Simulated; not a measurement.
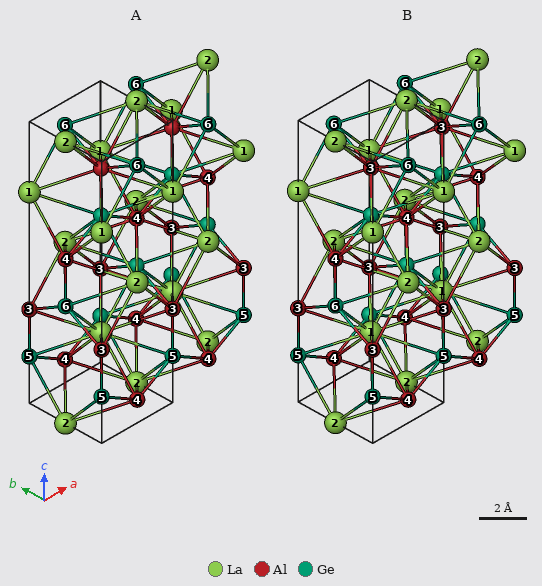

Two geometries of a crystal of LaAlGe (built on the LaAlGe-type type): one is the relaxed structure, the other was perturbed away from it. The picture is a ball-and-stick view of the conventional cell (2 times the calculation's cell), repeated 2 × 1 × 1 with one cell outlined, seen from a free direction. Lengths and directions refer to the drawn axes.

These are results of DFT r2SCAN, scalar-relativistic, plane waves, PAW, not measurements. (plane-wave cutoff 500 eV; k-point mesh 10 × 10 × 10; occupations gaussian; smearing width 0.05 eV; no spin polarisation)

> Which one is perturbed?

Structure B is the perturbed one. The cell is strained by +3.0 % along b and none across it (volume +3.0 %), the atoms keeping their fractional coordinates. No relaxation follows. Near-neighbour distances before and after: Al–Ge 2.509 → 2.509 to 2.566 Å, Ge–La 3.287 → 3.287 to 3.331 Å, Al–La 3.295 → 3.295 to 3.339 Å, Al–La 3.331 → 3.375 Å. The space group (tolerance 0.01 Å) goes from I4_1md (No. 109) to Imm2 (No. 44). It costs 7.6 meV per atom. The pressure goes from 0.0 to −1.9 GPa. The principal stresses (compression positive) are −1.1 GPa along c, −1.3 GPa along a, −3.2 GPa along b. The largest force is 0.22 eV/Å, on Ge6, along −c.

Wall time of the runs with 6 atoms in the input: r2SCAN single point, 22 s; r2SCAN fixed-volume relaxation, 28 s. They ran on 4 threads of Intel Xeon 6975P-C (Granite Rapids). The times give a sense of scale, and aren't a controlled comparison. The hosts were shared, so the times are rough. The program was a development build.
